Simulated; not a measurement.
Consider this structure.

```
CELL_PARAMETERS angstrom
3.35500 0.00000 0.00000
0.00000 5.67410 0.00000
0.00000 0.00000 4.22197
ATOMIC_POSITIONS crystal
Sn 0.00000 0.23191 0.51314
Sn 0.50000 0.76809 0.01314
O 0.00000 0.89125 0.73686
O 0.50000 0.10875 0.23686
```

> What would you see if this were drawn?

The compound is SnO. Symmetry: Pmn2_1 (No. 31), primitive orthorhombic lattice. It has 4 atoms to the cell (2 Sn, 2 O). Each Sn has three O in a trigonal pyramidal arrangement at 2.15 to 2.16 Å. O bonds to three Sn at 2.15 to 2.16 Å. The contacts within bonding distance build SnO layers parallel to (010).

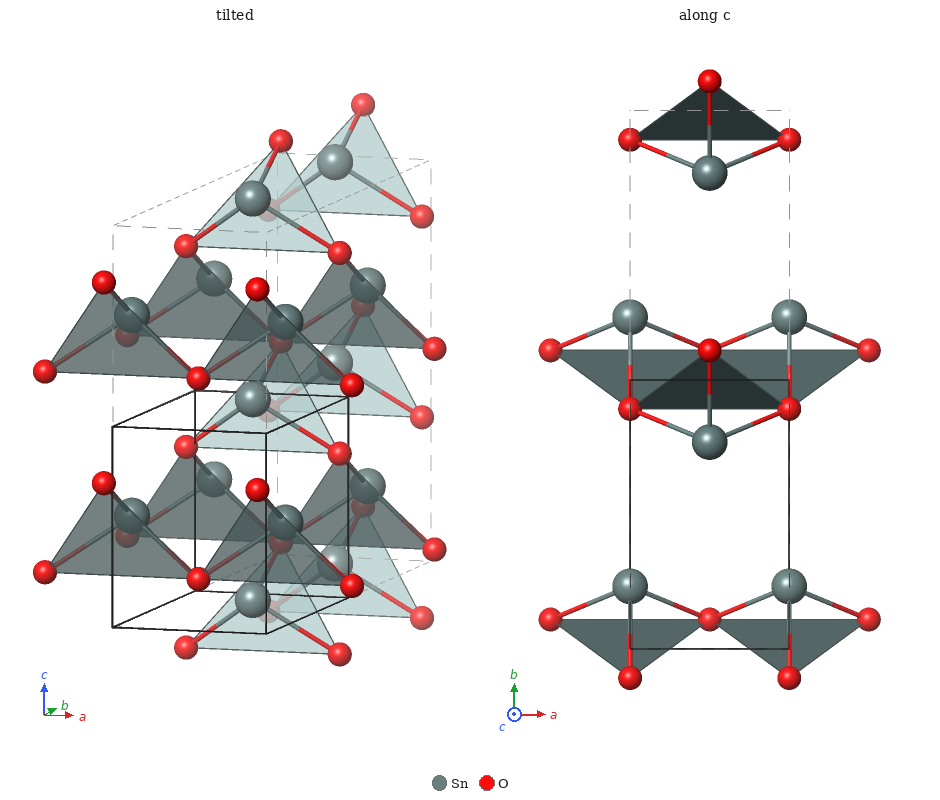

Crystal structure, polyhedral style, seen slightly off an axis and along the c axis. A block of 1×2×2 cells is shown, with one conventional unit cell in solid outline. Some atoms of the next cells are drawn as well. Colours: tin teal, oxygen red.

Origin of the cell: a structure listed in the Materials Project. Earlier steps of the study, as a rule a relaxation of our own, may have changed the cell and positions, so they can lie some per cent off the listed ones. It went into a calculation with the program.

At this level of theory the run's own cell isn't at rest (stretched, at -5 GPa and forces up to 0.7 eV/Å), so its distances can differ from those at equilibrium, the more so the softer the solid.

Cost: the LDA single point behind this (8 atoms in its input) needed 15 s on 2 threads of Intel Xeon at 2.7 GHz, with a peak memory of 0.53 GiB. The command was `dft run input.yaml --threads 2 --pin off --max-ram 5120MiB --backend cpu --events-out ev --progress --plain --runs-dir out`. The host was shared with other jobs. The program was a development build.
